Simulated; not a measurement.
Structure data:

```
In Sb
1.0
     4.21432    0.00000    0.00000
     0.00000    4.21432    0.00000
     0.00000    0.00000    6.47820
In Sb
2 2
Direct
  0.00000 0.00000 0.00000
  0.50000 0.50000 0.50000
  0.00000 0.50000 0.25000
  0.50000 0.00000 0.75000
```

Q: Give a crystallographic description of this input.

A: Its composition is InSb. The lattice is body-centred tetragonal and the space group I-4m2 (No. 119). There are 4 atoms in the cell: 2 In, 2 Sb. Each In atom has four Sb in a tetrahedral arrangement at 2.66 Å around it. Each Sb atom is coordinated by four In in a tetrahedral arrangement at 2.66 Å. The bonds build a three-dimensional framework.

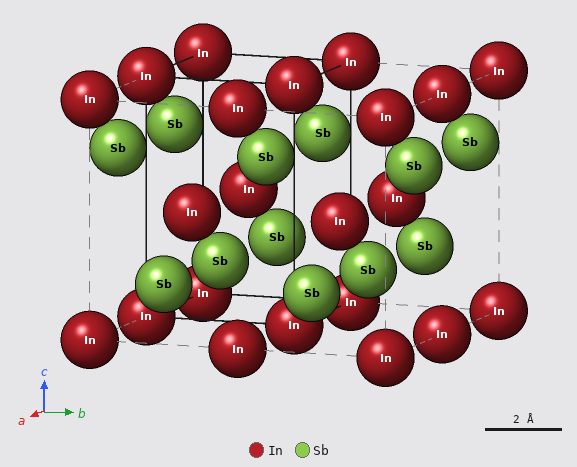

The crystal in a spheres-only representation, seen slightly off an axis. The picture spans 2×2×1 cells, one conventional unit cell being drawn with solid lines. Colours: indium red, antimony green.

The starting point was a structure as deposited in the Crystallography Open Database. The cell was then strained or its atoms displaced on purpose. A calculation with the program used it as input.

At this level of theory the run's own cell isn't at rest (compressed, at 14 GPa), so its distances can differ from those at equilibrium, the more so the softer the solid.

The r2SCAN single point behind this (2 atoms in its input) took 28 s (wall time) on one thread of Arm Neoverse V1, with a peak memory of 0.59 GiB. Launch command: `dft run input.yaml --threads 1 --pin off --max-ram 2560MiB --backend cpu --events-out ev --progress --plain --runs-dir out`. The host was shared, and the program was a development build.
